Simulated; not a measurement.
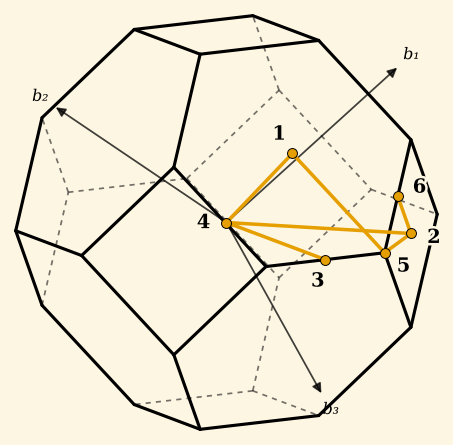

Crystal: SrPd2, the geometry relaxed with DFT PBE, scalar-relativistic, plane waves, PAW. The first Brillouin zone of a face-centred cubic lattice (cF; extended symbol cF2) is drawn with its special points numbered. Symmetry computed with spglib at a tolerance of 0.002 Å; standard conventional cell.

a = 7.931 Å, b = 7.931 Å, c = 7.931 Å, α = 90.00°, β = 90.00°, γ = 90.00°.

Labels and path follow the convention of Hinuma et al. (2017), as computed by seekpath; the arrows show the directions of the reciprocal primitive vectors b₁, b₂, b₃, in which coordinates are given.

**Give the label and coordinates of each numbered point.**

| no. | label | coordinates |
| --- | --- | --- |
| 1 | L | (1/2, 1/2, 1/2) |
| 2 | X | (1/2, 0, 1/2) |
| 3 | K | (3/8, 3/8, 3/4) |
| 4 | Γ | (0, 0, 0) |
| 5 | W | (1/2, 1/4, 3/4) |
| 6 | U | (5/8, 1/4, 5/8) |

The PBE cell relaxation behind this (6 atoms in its input) needed 29 s of wall time on one thread of Intel Xeon 6975P-C (Granite Rapids), with a peak memory of 0.54 GiB. The host was shared with other jobs. The program was a development build.
